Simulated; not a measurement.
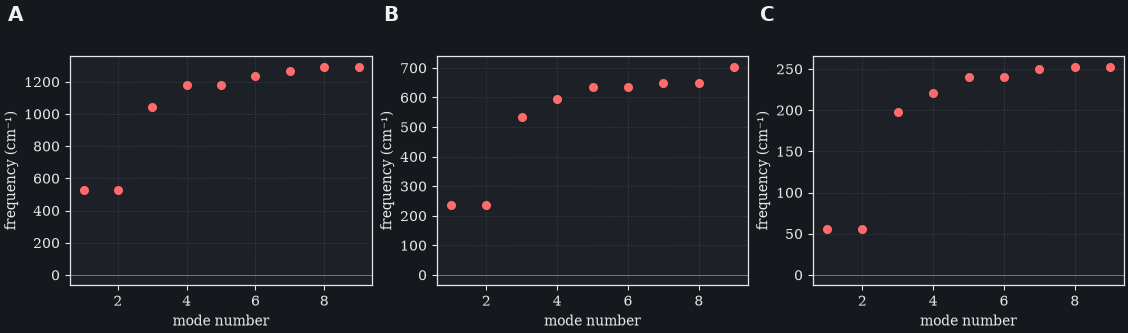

Each panel shows the zone-centre optical phonon frequencies (the three acoustic modes are left out) for one of these solids: AlN, P6_3mc (No. 186), 10.6 Å³/atom; C, P6_3/mmc (No. 194), 5.7 Å³/atom; GaAs, P6_3mc (No. 186), 23.7 Å³/atom.

How it was computed, with an electronic-structure code: harmonic phonon frequencies at the zone centre with atoms at rest in the given cell, without the long-range term of polar modes, the three translations left out, imaginary frequencies are negative; plane waves with PAW datasets, Γ-centred k mesh. Level: PBE, no spin polarisation.

**Match the panels to the solids.**

A is C (modes from 527.0 to 1294.4 cm⁻¹); B is AlN (modes from 236.5 to 704.6 cm⁻¹); C is GaAs (modes from 56.2 to 252.9 cm⁻¹).

For C, limits of the calculation: response not fully shown to be converged on the k mesh.

For GaAs, limits of the calculation: a crossing between the sampled k points may be missed.

Cost: 3 timed runs behind this (PBE phonon) needed 5 to 12 min of wall time each, on one thread of Arm Neoverse V1 or Arm Neoverse V2. The hosts were shared, so the times are rough. The program was a development build.
